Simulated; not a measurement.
Consider AlNi3.

Input file:

```
crystal:
  lattice:
    - [0.0, 2.8568417017, 2.8568417017]
    - [2.8568417017, 0.0, 2.8568417017]
    - [2.8568417017, 2.8568417017, 0.0]
  atoms:
    - { symbol: Ni, position: [0.75, 0.75, 0.75], spin: 1.0 }
    - { symbol: Ni, position: [0.0, 0.0, 0.0], spin: 1.0 }
    - { symbol: Ni, position: [0.25, 0.25, 0.25], spin: 1.0 }
    - { symbol: Al, position: [0.5, 0.5, 0.5] }
hamiltonian:
  xc: lda
  pseudopotentials: { kind: paw }
magnetization:
  spin_polarized: true
kpoints:
  mp_grid: { grid: [8, 8, 8] }
scf:
  occupations: { method: fermi_dirac, width: 0.05 }
output:
  forces: true
  stress: true
  eigenvalues: true
  write_density: true
  write_potential: true
  elf: true
  volumetric_format: npy
```

Launched as:

```sh
dft run input.yaml --threads 2 --pin off --max-ram 5632MiB --backend cpu --events-out ev --progress --plain --runs-dir out
```

Below, planes, directions and counts refer to the conventional cell (a = 5.71 Å, b = 5.71 Å, c = 5.71 Å, α = 90.00°, β = 90.00°, γ = 90.00°).

Space group Fm-3m; a cell that goes back to a database of computed crystals (as listed there, or changed since), not necessarily the ambient phase; computed pressure about −17 GPa in this cell; the program warned that a starting moment wasn't kept; spin-polarised, but the moments vanished.

All numbers below come from Kohn-Sham DFT of a periodic cell, LDA, built-in PAW.

### Predict the valence pseudo-density and electron localisation function between the atoms.

Ni–Ni (2.47 Å): ρ is about 0.32 e/Å³ halfway; the ELF is about 0.25 at the midpoint; no localised pair shows between them.
Al–Ni (2.47 Å): ρ at the midpoint is about 0.3 e/Å³; the ELF is about 0.40 at the midpoint.

### Does the calculation make it a metal, or give it a gap?

It is metallic or semimetallic at this level of theory: no gap opens.

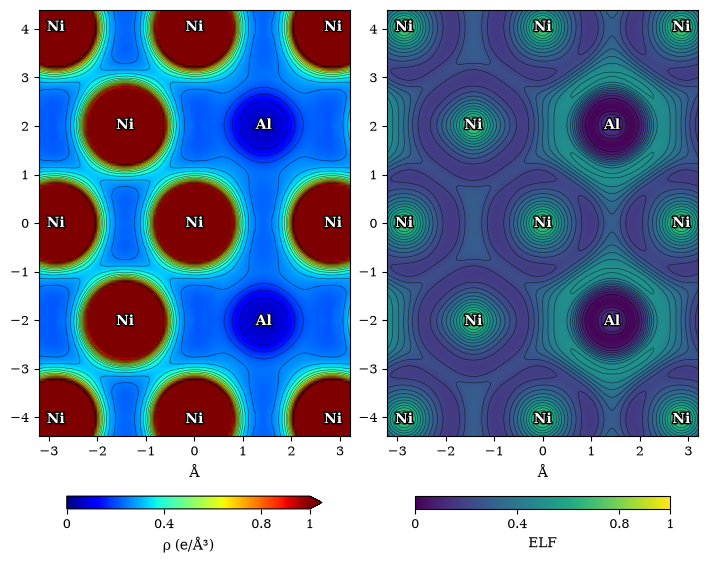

Computed valence pseudo-density and electron localisation function on the (110) plane of the conventional cell, in this order. 

In a PAW calculation such maps are meaningful between the atoms, not at the nuclei.

Time and hardware: the LDA single point behind this (4 atoms in its input) took 5.5 s of wall time on 2 threads of Arm Neoverse V2, with a peak memory of 0.4 GiB. The host was shared with other jobs. The program was a development build.
